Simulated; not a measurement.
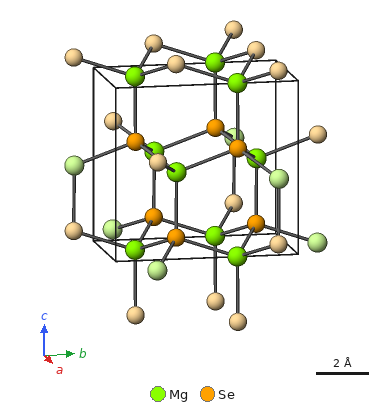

Crystal structure, ball-and-stick style, seen slightly off an axis. The frame is the conventional unit cell; atoms at its boundary are shown with their periodic copies. Periodic images bonded to atoms of the box are shown as well, in fainter colours.

MgSe, space group Cmc2_1 (No. 36), a = 4.223 Å, b = 7.181 Å, c = 6.813 Å, α = 90.00°, β = 90.00°, γ = 90.00°. The structure was taken from a structure listed in the Materials Project. The cell was then strained or its atoms displaced on purpose. A calculation with the program used it as input.

This one geometry was computed with an electronic-structure code (DFT, plane waves, PAW) at three levels of theory: HSE06, PBE and r2SCAN. It was relaxed with r2SCAN and then strained.

How does the band gap change with the level of theory?

PBE: a gap of 2.75 eV, direct; r2SCAN: a gap of 3.45 eV, direct; HSE06: a gap of 3.73 eV, direct.

Collect the results in a table.

| level | cutoff (eV) | k-mesh of the run's cell | gap (eV) | pressure (GPa) |
| --- | --- | --- | --- | --- |
| HSE06 | 420 | 6×6×4 | 3.73 | 1.1 |
| PBE | 420 | 12×12×4 | 2.75 | 2.1 |
| r2SCAN | 500 | 12×12×4 | 3.45 | 0.9 |

Gaps are taken on the k-mesh, the band path or extra points of each run.

Wall-clock times with 4 atoms in the input: PBE single point, 11 s; r2SCAN single point, 28 s; HSE06 single point, 2.1 min. They ran on 4 threads of AMD EPYC 7R43 (Zen 3). Launch command: `dft run input.yaml --threads 4 --pin off --max-ram 4608MiB --backend cpu --events-out ev --progress --plain --runs-dir out`. Each time covers all that its run computed. The hosts were shared, and the program was a development build.
